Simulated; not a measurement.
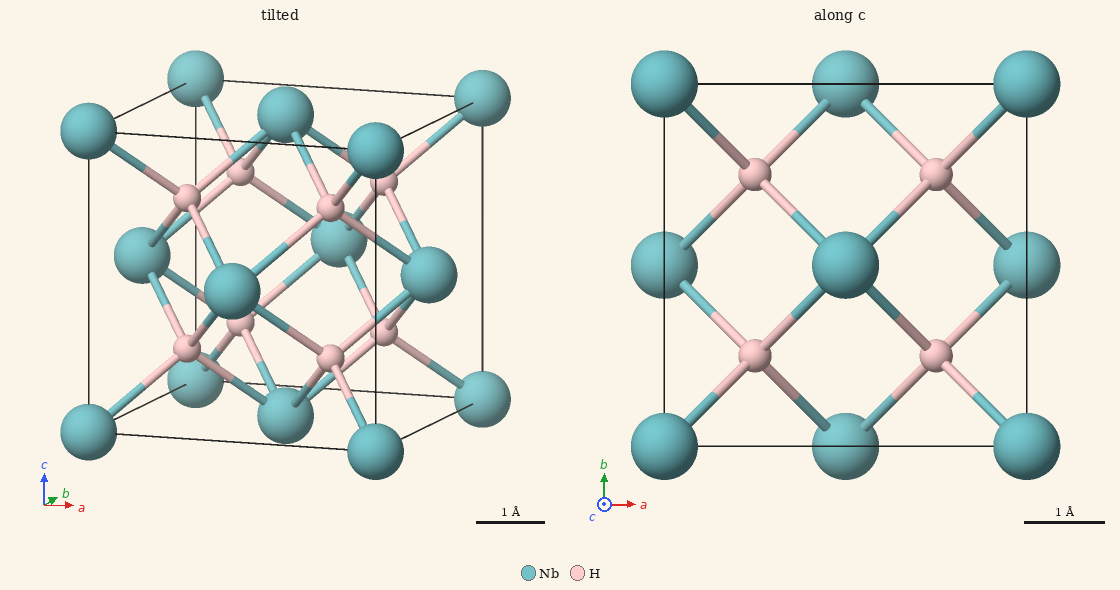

Ball-and-stick drawing of the structure, looking slightly off an axis and along the c axis. Lines trace the edges of the conventional unit cell. Cell: a = 4.56 Å, b = 4.56 Å, c = 4.56 Å, α = 90.00°, β = 90.00°, γ = 90.00°.

Provenance: a structure as deposited in the Crystallography Open Database. Earlier steps of the study may have refined or changed the cell and positions. A calculation with the program used it as input.

> What can be read from this drawing?

It has the composition NbH2. It belongs to space group Fm-3m (No. 225) and has a face-centred cubic lattice. The arrangement is known as fluorite (CaF₂ type). Atoms per cell: 12 (4 Nb, 8 H). Around each Nb lie eight H in a cubic arrangement at about 2.0 Å. H is linked to four Nb in a tetrahedral arrangement at about 2.0 Å. Some metal-metal contacts may not be counted. The bonds build a three-dimensional framework.

Level of theory: DFT r2SCAN, scalar-relativistic, plane waves, PAW. Settings were a cutoff energy of 500 eV, k-points about 0.15 Å⁻¹ apart, Gaussian smearing of 0.1 eV, no spin polarisation.

> How large a gap does the method give, if there is one?

No gap: in this calculation bands cross the Fermi level.

> List the Bader charges.

Nb +1.35 e; H -0.67 e.

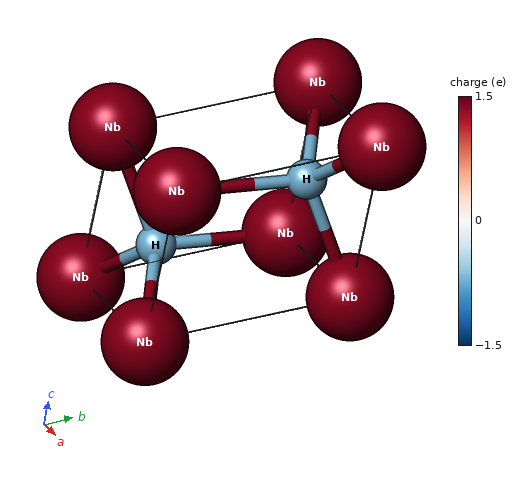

The atoms coloured by those charges. The run's cell of 3 atoms is drawn, so axes and origin can differ from the first picture.

> Is the structure relaxed at this level of theory?

No. All forces vanish to within 0.01 eV/Å. The pressure is -1.6 GPa, so the cell would contract.

Run time: the r2SCAN single point behind this (3 atoms in its input) took 34 s of wall time on one thread of AMD EPYC 7R43 (Zen 3). Command: `dft run input.yaml --threads 1 --pin off --max-ram 2560MiB --backend cpu --events-out ev --progress --plain --runs-dir out`. The host was shared with other jobs. The program was a development build.
